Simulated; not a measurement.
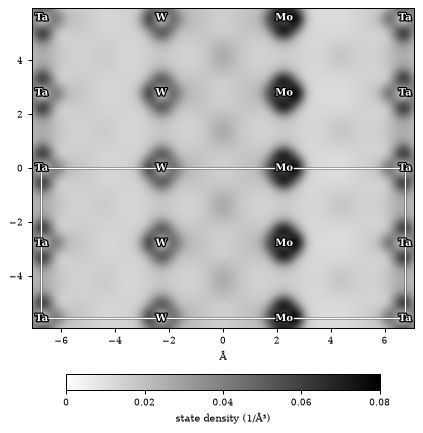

Figure. TaMoW. Density of the Kohn–Sham states from −0.25 to +0.25 eV about the Fermi level (the states at the Fermi level), scaled to one electron a cell: a map on the (11̄0) plane of the conventional cell.

Space group Fmm2; the calculation finds a residual pressure of about −11 GPa at this fixed cell. Spin-orbit coupling, left out here, splits and shifts the levels of such heavy elements, by tenths of an eV up to several eV. The cell comes from a database of computed structures, not from a measurement.

Level of theory: DFT LDA, scalar-relativistic, plane waves, PAW.

In a PAW calculation such maps are meaningful between the atoms, not at the nuclei.

What is the character of these states?

Answer. Projected on a minimal set of atomic orbitals (Löwdin), they are Ta 5d (30 %), Mo 4d (30 %) and W 5d (25 %). In space (atomic cells sized by Bader volumes) the density divides as Mo about 35 %, Ta about 35 % and W about 30 %.

Of two timed runs behind this (inputs of 3 atoms), the shorter took 81 s of wall time and the longer 2.4 min, on one thread of Arm Neoverse N1. The hosts were shared, so the times are rough. The program was a development build.
